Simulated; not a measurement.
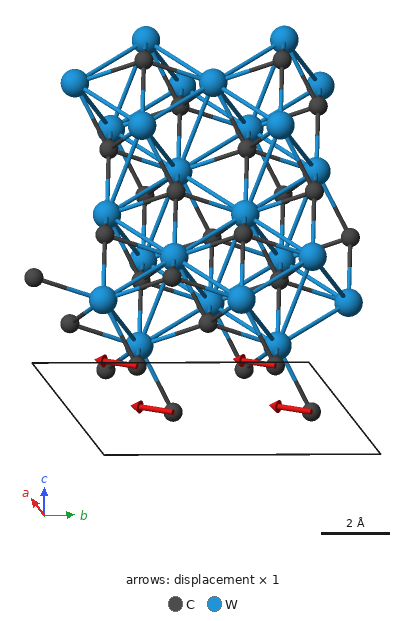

This is a relaxation of a slab of composition WC (cut from the P-6m2 phase). The starting structure is drawn; red arrows show the displacements, at their true length.

A ball-and-stick model of the 2 × 2 repeat of the cell, outlined in the plane, without the vacuum, seen from a free direction.

The slab is the (1 0 1) face of WC.

Method: DFT PBE, scalar-relativistic, plane waves, PAW. Settings: plane-wave cutoff 420 eV; k-point mesh 13 × 9 × 1; occupations gaussian; smearing width 0.1 eV; no spin polarisation; dipole correction; atoms relaxed in a fixed cell; force threshold 0.02 eV/Å; at most 60 steps.

Q: Describe the change and its energy.

A: A C atom moves most relative to the structure's centre: 1.45 Å at 69° to the normal (+c side). Largest moves by element: C 1.45 Å, W 0.17 Å. The lattice vectors keep their values. Some distances before and after: C–C 2.847 → 1.497 Å, C–W 2.207 → 2.005 Å, W–W 2.847 → 2.738 Å, W–W 2.922 → 2.822 Å. New near contacts form, among them: C–C (2.85 → 1.50 Å). Bond angles that change, for instance: W–C–W 82.9° → 93.5°, W–C–W 135.1° → 130.0°, W–C–W 82.9° → 86.9°. The energy falls by 2.153 eV per cell of the calculation in 15 accepted moves (16 points after the start). The largest force component goes from 3.5 to 0.019 eV/Å. 1 step only repeated the SCF at the same geometry. The run may lie on a higher electronic state than the lowest, so the end point isn't shown to be the ground-state structure.

Time and hardware: a run of the PBE relaxation behind this (12 atoms in its input) took 22 min of wall time on 2 threads of Intel Xeon Platinum 8488C (Sapphire Rapids), with a peak memory of 1.3 GiB. Command: `dft run input.yaml --threads 2 --pin off --max-ram 5632MiB --backend cpu --events-out ev --progress --plain --runs-dir out`. The host was shared, so the time is rough. The program was a development build.
